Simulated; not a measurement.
System: MgO₂, space group Pa-3 (No. 205).

Input of the run:
```
crystal:
  lattice:
    - [4.8408307549, 0.0, 0.0]
    - [0.0, 4.8408307549, 0.0]
    - [0.0, 0.0, 4.8408307549]
  atoms:
    - { symbol: Mg, position: [0.0, 0.5, 0.5] }
    - { symbol: Mg, position: [0.5, 0.5, 0.0] }
    - { symbol: Mg, position: [0.5, 0.0, 0.5] }
    - { symbol: Mg, position: [0.0, 0.0, 0.0] }
    - { symbol: O, position: [0.4116319357, 0.0883680643, 0.9116319357] }
    - { symbol: O, position: [0.0883680643, 0.9116319357, 0.4116319357] }
    - { symbol: O, position: [0.9116319357, 0.4116319357, 0.0883680643] }
    - { symbol: O, position: [0.5883680643, 0.5883680643, 0.5883680643] }
    - { symbol: O, position: [0.4116319357, 0.4116319357, 0.4116319357] }
    - { symbol: O, position: [0.0883680643, 0.5883680643, 0.9116319357] }
    - { symbol: O, position: [0.9116319357, 0.0883680643, 0.5883680643] }
    - { symbol: O, position: [0.5883680643, 0.9116319357, 0.0883680643] }
basis:
  ecutwfc: 420
kpoints:
  mp_grid: { grid: [6, 6, 6] }
hamiltonian:
  xc: pbesol
scf:
  occupations: { method: fixed }
output:
  eigenvalues: true
phonons:
  method: dfpt
  dielectric: true
  rigid_motions: translations
```

Run as:
```bash
dft run input.yaml --threads 4 --pin off --max-ram 12288MiB --backend cpu --events-out ev --progress --plain --runs-dir out
```

Calculation: infrared-active and silent optical phonons at the zone centre of an insulator with atoms at rest in the given cell, intensity summed over the level, zero macroscopic field, imaginary frequencies are negative; PAW. Level: PBEsol, no spin polarisation.

- wave cutoff: 420 eV
- k mesh: 6×6×6
- occupations: fixed
- pressure: 0 GPa

Describe the result: the infrared spectrum of the zone-centre phonons.

The strongest infrared line is at 417.8 cm⁻¹, followed by 376.6 (45 % of it), 450.9 (33 % of it) and 326.2 (32 % of it).

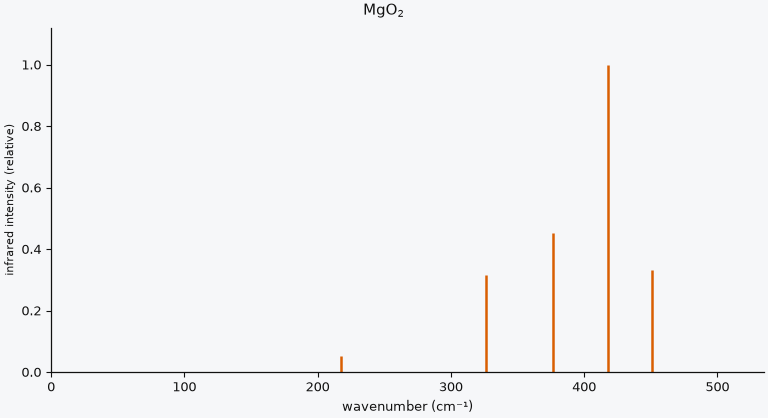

The spectrum is scaled to its strongest line. These are zero-field (TO) frequencies; inactive modes don't show.

Timing: a run of the PBEsol phonon calculation behind this needed 2.1 min of wall time on 4 threads of Arm Neoverse V1, with a peak memory of 2.7 GiB. The host was shared, and the program was a development build.
